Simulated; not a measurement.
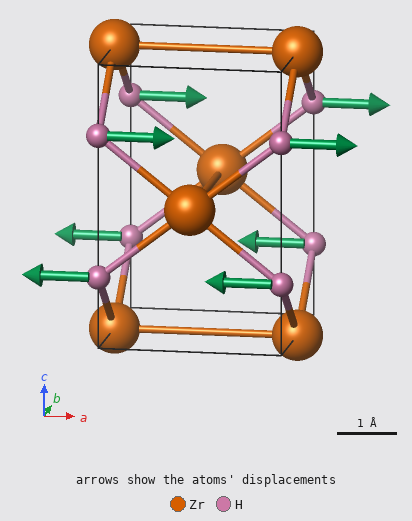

One vibrational mode of a crystal of ZrH at the zone centre. The green arrows give the relative displacements of the atoms. Style: ball-and-stick. Shown: the cell of the calculation, slightly off an axis.

Level of theory: DFT PBEsol, scalar-relativistic, plane waves, PAW.

Input file:
```yaml
crystal:
  lattice:
    - [3.1913409937, 0.0, 0.0]
    - [0.0, 3.1913409937, 0.0]
    - [0.0, 0.0, 4.9958868818]
  atoms:
    - { symbol: Zr, position: [0.0, 0.5, 0.0] }
    - { symbol: Zr, position: [0.5, 0.0, 0.5] }
    - { symbol: H, position: [0.0, 0.0, 0.75] }
    - { symbol: H, position: [0.0, 0.0, 0.25] }
basis:
  ecutwfc: 420
kpoints:
  mp_grid: { grid: [14, 14, 8] }
hamiltonian:
  xc: pbesol
scf:
  occupations: { method: fermi_dirac, width: 0.15 }
output:
  eigenvalues: true
phonons:
  method: dfpt
  eigenvectors: true
```

The frequencies depend somewhat on the k-mesh and the smearing.

Q: Describe the mode and give its frequency.

A: This is the E_g mode (doubly degenerate; one member of the set is drawn) at 157.3 meV, optical level 5 of 6, counted from below, Raman-active by symmetry. The Zr atoms stay at rest; atoms of one kind move against one another, with no net shift of their sublattice; it stretches short H–Zr bonds (2.03 Å).

Time and hardware: a run of the PBEsol phonon calculation behind this took 2.1 min (wall time) on one thread of Arm Neoverse V2, with a peak memory of 1.2 GiB. Launch command: `dft run input.yaml --threads 1 --pin off --max-ram 3072MiB --backend cpu --events-out ev --progress --plain --runs-dir out`. The host was shared with other jobs. The program was a development build.
